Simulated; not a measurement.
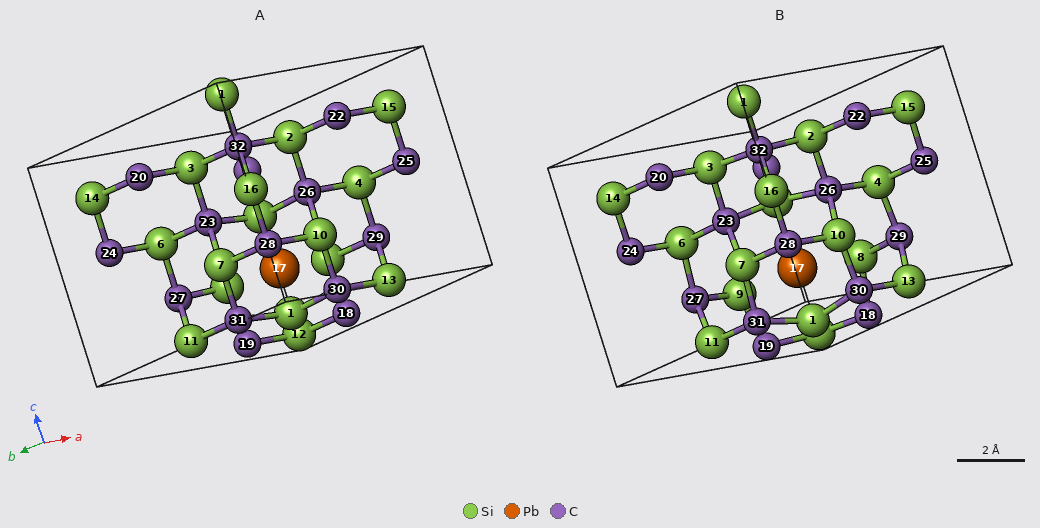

Two geometries of a defect cell of composition Si₁₆PbC₁₅, drawn at one scale. One is the start of a relaxation, the other its converged end. A ball-and-stick model of the cell of the calculation (origin shifted), seen from a free direction.

Method: DFT PBE, scalar-relativistic, plane waves, PAW. Settings: plane-wave cutoff 420 eV; k-point mesh 2 × 2 × 2; occupations gaussian; smearing width 0.01 eV; mesh shifted by (0.5, 0.5, 0.5); no spin polarisation; atoms relaxed in a fixed cell; force threshold 0.025 eV/Å; at most 45 steps.

Question: Which of the two is the end point?

Answer: Structure B is the relaxed one. Case: Pb on a C site (a), charge +0, atoms relaxed at the host's cell. After 4 accepted moves (5 points after the start) the energy has fallen by 15.737 eV per cell of the calculation. The largest force component goes from 19 to 0.017 eV/Å. 1 step only repeated the SCF at the same geometry. The largest move is that of a Si atom, 0.50 Å roughly along +c. By element the largest moves are Si 0.50 Å, C 0.10 Å, Pb 0.09 Å. The lattice vectors keep their values. Some distances before and after: Si–Si 3.012 → 3.796 Å, Si–Si 3.057 → 3.796 Å, Si–Si 3.080 → 3.796 Å, Pb–Si 1.781 → 2.325 Å. Among the angles between lasting bonds that change: Si–C–Si 111.6° → 97.9°, Si–C–Si 110.8° → 97.9°, C–Si–C 104.9° → 117.8°. Cost: 21 s on 4 threads of Intel(R) Xeon(R) 6975P-C (Granite Rapids), on a shared host, peak memory 0.99 GiB.

Limits of the set-up: the periodic images lie only 7.6 Å apart, so the values are limited by the cell's size.
